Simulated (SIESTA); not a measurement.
**Energy of WSi$_{2}$ along an even scaling of the cell**

System: WSi$_{2}$ (I4/mmm, 3 atoms in the cell).
Method: Kohn-Sham DFT of a periodic cell, PBEsol, PseudoDojo 0.4 standard, converted to PSML, no spin polarisation (SIESTA 5.4.2).

The 7 runs differ only in the geometry, by an even scaling of the cell at fixed fractional positions. The structure derives from an entry of the Crystallography Open Database.

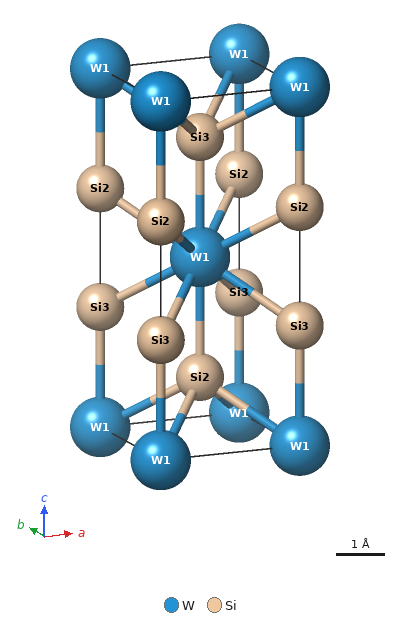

Figure 1. The structure of run 4 (ball-and-stick view of the cell 2 times as large as that of the calculation, set on its symmetry axes, seen slightly off an axis; atoms are numbered from 1 in the order of the input). An atom can appear more than once, as a periodic image.

## Input of run 4
```
SystemName                      Si2W
SystemLabel                     Si2W
NumberOfSpecies                 2
NumberOfAtoms                   3
%block ChemicalSpeciesLabel
  1  74 W
  2  14 Si
%endblock ChemicalSpeciesLabel

LatticeConstant                 1.0 Ang
%block LatticeVectors
    -1.6069000000     1.6069000000     3.9149500000
     1.6069000000    -1.6069000000     3.9149500000
     1.6069000000     1.6069000000    -3.9149500000
%endblock LatticeVectors
AtomicCoordinatesFormat         Fractional
%block AtomicCoordinatesAndAtomicSpecies
     0.0000000000     0.0000000000     0.0000000000  1  W
     0.6653000000     0.6653000000     0.0000000000  2  Si
     0.3347000000     0.3347000000     0.0000000000  2  Si
%endblock AtomicCoordinatesAndAtomicSpecies

%block kgrid.MonkhorstPack
   12   0   0  0.0
    0  12   0  0.0
    0   0  12  0.0
%endblock kgrid.MonkhorstPack
XC.Functional                   GGA
XC.Authors                      PBEsol
PAO.BasisSize                   DZP
PAO.EnergyShift                 0.003 Ry
Mesh.Cutoff                     800 Ry
OccupationFunction              FD
ElectronicTemperature           0.05 eV
MaxSCFIterations                120
SCF.MustConverge                false
SCF.Mixer.Method                Pulay
SCF.Mixer.Weight                0.25
SCF.Mixer.History               8
SCF.DM.Tolerance                5.0e-05
SCF.H.Tolerance                 1.0e-03 eV
WriteForces                     true
Charge.Mulliken                 end
%block PAO.Basis
  W 5
  n=5 0 2
    3.045 0.000
  n=6 0 2
    7.595 0.000
  n=5 1 2
    3.655 0.000
  n=6 1 1
    7.595
  n=5 2 2
    6.615 0.000
%endblock PAO.Basis
```

Command:
```bash
siesta < Si2W.fdf > Si2W.out 2>&1
```

Lattice vectors (Å) and fractional positions of run 4:
```
  -1.606900    1.606900    3.914950
   1.606900   -1.606900    3.914950
   1.606900    1.606900   -3.914950
W   0.000000  0.000000  0.000000
Si  0.665300  0.665300 -0.000000
Si  0.334700  0.334700  0.000000
```

Run 2 differs from it as follows:
```diff
-    -1.6069000000     1.6069000000     3.9149500000
-     1.6069000000    -1.6069000000     3.9149500000
-     1.6069000000     1.6069000000    -3.9149500000
+    -1.5851824729     1.5851824729     3.8620387842
+     1.5851824729    -1.5851824729     3.8620387842
+     1.5851824729     1.5851824729    -3.8620387842
```

## Results, with one run withheld

```tsv
run	volume per atom (Å³)	free energy per atom, from the lowest run given (meV)	pressure (GPa)
1	12.670	34.54	15.32
2	12.939	?	?
3	13.209	2.70	4.05
4	13.479	0.00	−0.72
5	13.748	4.91	−5.03
6	14.018	16.72	−8.90
7	14.287	34.69	−12.37
```

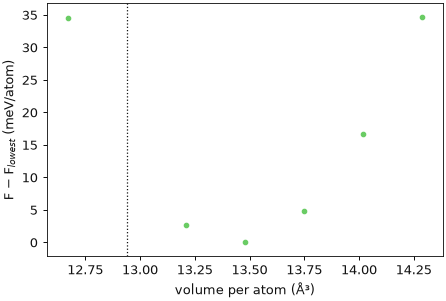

Figure 2. Free energy per atom of the runs given; the dotted line marks run 2.

What should run 2 give?

A cubic polynomial in V^(−2/3) (the Birch–Murnaghan form), fitted to the 6 runs given, misses them by at most 0.01 meV per atom. With x = V^(−2/3) − 0.17594 Å⁻², it reads F = 0.5878 − 1389.6 x + 6.9138e+05 x² + 4.7036e+05 x³ (meV per atom). At run 2 it gives 13.94 meV per atom, and the run itself gives 13.89. The slope of the fit gives a pressure −dF/dV of 9.37 GPa there, and the run prints 9.37 GPa. The fit has its minimum at 13.435 Å³ per atom, where V d²F/dV² gives 230 GPa. Cell shape and fractional positions are held, so this is the stiffness under even scaling; the relaxed bulk modulus wasn't computed.

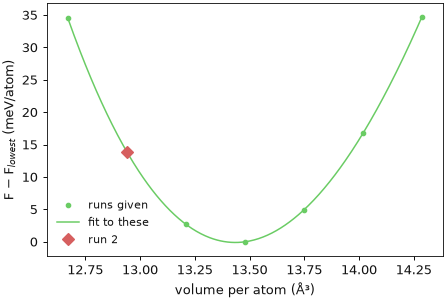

Figure 3. The fit and the withheld run.

## Some lines of the output (run 2)
```
[...]
outcell: Cell volume (Ang**3)        :     38.8182
stepf: Fermi-Dirac step function
siesta: Etot    =     -2292.825460
siesta: FreeEng =     -2292.827323
        iscf     Eharris(eV)        E_KS(eV)     FreeEng(eV)     dDmax    Ef(eV) dHmax(eV)
siesta: E_KS(eV) =            -2294.4441
siesta: E_KS - E_eggbox =     -2294.4441
siesta: Etot    =     -2294.444137
siesta: FreeEng =     -2294.446008
siesta:         Fermi =      -5.518954
siesta: Cell volume =         38.818178 Ang**3
    Orbital volume contribution        =           3.417514 eV
```

Notes: Points of doubt noted for this run: mulliken charges mean little with such far-reaching orbitals. Spin–orbit coupling is left out, which matters for W. With a small basis of atomic orbitals these values can differ much from converged plane-wave results.

Time and hardware: 7 timed runs behind this (PBEsol single point; inputs of 3 atoms) needed 1.7 to 2.7 min of wall time each (median 2.3 min), on one thread of Intel Xeon 6975P-C (Granite Rapids). Launch command of the longest: `siesta Si2W.fdf > Si2W.out 2>&1`. The hosts were shared, so the times are rough.
